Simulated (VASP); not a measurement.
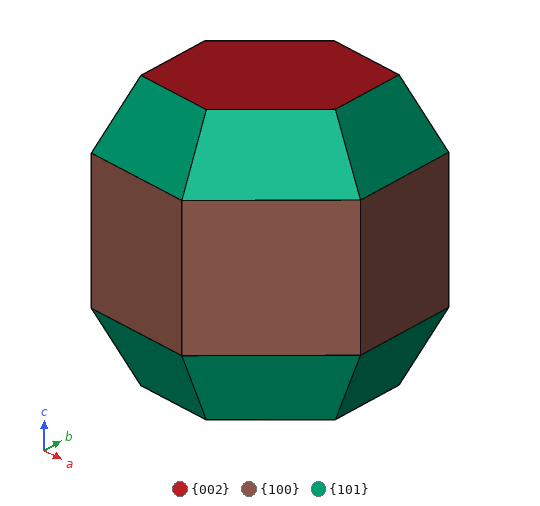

InAs, space group P6_3mc (No. 186), a = 4.365 Å, b = 4.365 Å, c = 7.175 Å, α = 90.00°, β = 90.00°, γ = 120.00°. Crystal habit computed by the BFDH rule (growth rate of a face proportional to 1/d, systematic absences taken into account). This is a geometric estimate, not an energy calculation. Source: the geometry relaxed with VASP Kohn-Sham DFT of a periodic cell, PW91, VASP PAW PBE potentials, recommended (VASP). Forms under 0.4 % of the area are left out. Forms are taken in the Laue class: a face and its opposite count as one form.

Question: How many faces does the whole crystal have, by form?

Answer: 20 faces: 6 of {100}, 12 of {101} and 2 of {002}.

Question: Why is the form written {002} rather than {001}?

Answer: The reflection 001 is extinguished by the screw axis (and also by a glide plane) of P6_3mc: equivalent layers repeat every d/2 = 3.587 Å, and the rule uses that shorter spacing.

Question: List the forms with their spacings and shares.

Answer:
```
 form  faces  d (Å)  share of area (%)
{100}      6  3.781               40.5
{101}     12  3.345               39.4
{002}      2  3.587               20.1
```

Time and hardware: the PW91 cell relaxation behind this (4 atoms in its input) took 2.4 min (wall time) on one MPI rank of Intel Xeon 6975P-C (Granite Rapids). Command: `mpirun -np 1 vasp_std > vasp.out`. The host was shared with other jobs.
